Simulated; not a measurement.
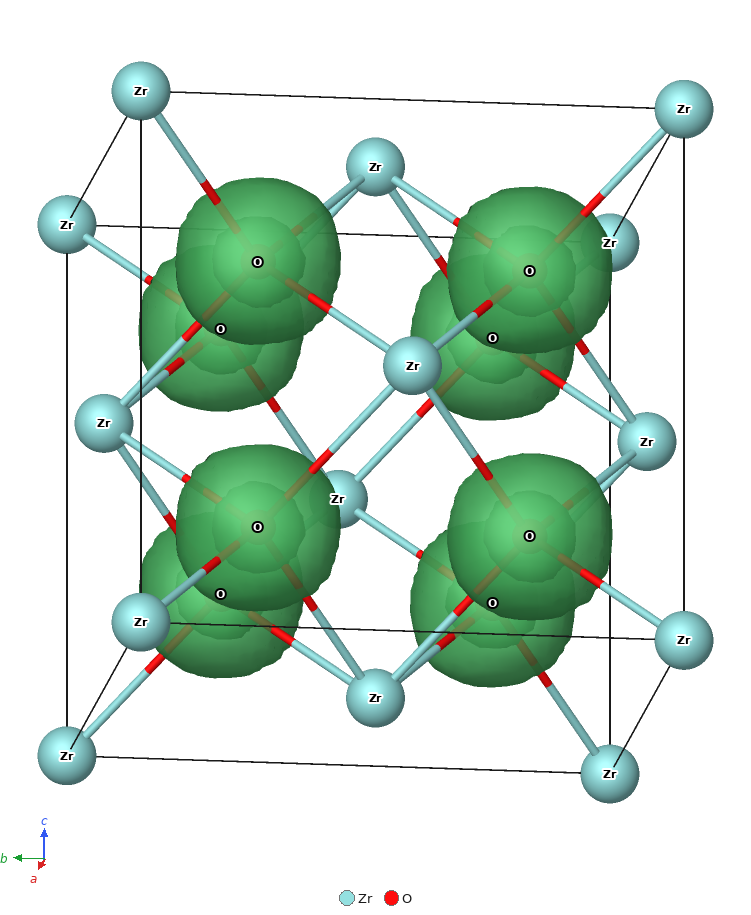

Figure 1: ZrO$_{2}$. Isosurface of the ELF at 0.75 (green), seen at an oblique angle. Core shells and regions of very low density are left out. Sticks mark near contacts.

Space group Fm-3m; computed pressure about 5 GPa in this cell.

All numbers below come from DFT PBE, scalar-relativistic, plane waves, PAW.

In a PAW calculation such maps are meaningful between the atoms, not at the nuclei.

```yaml
crystal:
  lattice:
    - [5.08144, 0.00000, 0.00000]
    - [0.00000, 5.08144, 0.00000]
    - [0.00000, 0.00000, 5.08144]
  atoms:
    - { symbol: Zr, position: [0.00000, 0.00000, 0.00000] }
    - { symbol: Zr, position: [0.50000, 0.50000, 0.00000] }
    - { symbol: Zr, position: [0.50000, 0.00000, 0.50000] }
    - { symbol: Zr, position: [0.00000, 0.50000, 0.50000] }
    - { symbol: O, position: [0.25000, 0.25000, 0.25000] }
    - { symbol: O, position: [0.75000, 0.75000, 0.25000] }
    - { symbol: O, position: [0.75000, 0.25000, 0.75000] }
    - { symbol: O, position: [0.25000, 0.75000, 0.75000] }
    - { symbol: O, position: [0.75000, 0.25000, 0.25000] }
    - { symbol: O, position: [0.25000, 0.75000, 0.25000] }
    - { symbol: O, position: [0.25000, 0.25000, 0.75000] }
    - { symbol: O, position: [0.75000, 0.75000, 0.75000] }
```

Where are the electrons localised?

The ELF exceeds this value in eight regions wrapped around O (the valence shell of each), counted in one cell of 12 atoms. Any copies at cell faces, edges or corners count once. Along the contacts the grid gives the following. Zr–O (2.20 Å): the ELF peaks at about 0.85 in the valence shell of O, 0.6 Å from its nucleus, and drops to about 0.20 between the two atoms; no shared electron pair shows on this line.

Does the calculation give a band gap?

It is gapped, with a Kohn–Sham gap of 3.4 eV on the k-point mesh, an upper bound to the gap of this method.

Timing: the PBE cell relaxation behind this (3 atoms in its input) took 4.2 s on one thread of Intel Xeon 6975P-C (Granite Rapids), with a peak memory of 0.36 GiB. Command: `dft run input.yaml --threads 1 --pin off --max-ram 3072MiB --backend cpu --events-out ev --progress --plain --runs-dir out`. The host was shared with other jobs. The program was a development build.
